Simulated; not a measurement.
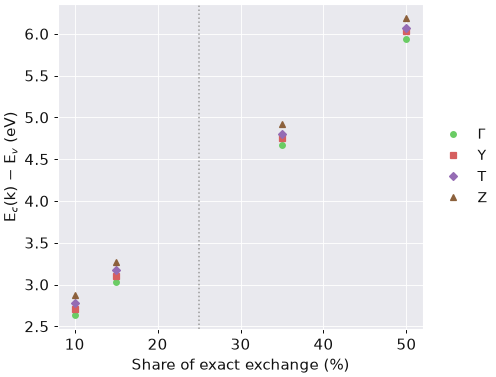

Lowest conduction level at each named k point, counted from the valence-band top at R. In reduced coordinates of the cell that was run, Y is (−0.5, −0.5, 0), T is (−0.5, −0.5, −0.5), Z is (0, 0, −0.5) and R is (0, −0.5, −0.5). One run is left out (dotted line).

System: Br, space group Cmce, 4 atoms in the primitive cell; a = 4.09 Å, b = 4.09 Å, c = 8.70 Å, α = 90.00°, β = 90.00°, γ = 69.26°. The share of exact exchange is varied in an unscreened hybrid of PBE base. The program; built-in PAW, no spin polarisation, no spin-orbit coupling, 4×4×2 k mesh, 420 eV cutoff.

```csv
exact exchange,Γ (eV),Y (eV),T (eV),Z (eV)
10 %,2.64,2.70,2.77,2.87
15 %,3.04,3.10,3.17,3.27
35 %,4.67,4.75,4.81,4.92
50 %,5.94,6.03,6.07,6.18
```

Estimate the values at 25 %.

Fits through the other points give 3.85 eV at Γ, 3.92 eV at Y, 3.98 eV at T and 4.09 eV at Z (parabolas). The run itself gives 3.85, 3.92, 3.98 and 4.09 eV, within 0.01 eV of the estimates.

Spin-orbit coupling is left out, which matters for Br. The k mesh is thin for exact exchange. The PAW data sets were made with another functional. Shares of exact exchange of 40 % or more usually overstate gaps.

Timing: 5 timed runs behind this (inputs of 4 atoms) needed 15 to 20 s of wall time each (median 17 s), on 2 threads of Intel Xeon 6975P-C (Granite Rapids). Launch command: `dft run input.yaml --threads 2 --pin off --max-ram 5632MiB --backend cpu --events-out ev --progress --plain --runs-dir out`. The hosts were shared, so the times are rough. The program was a development build.
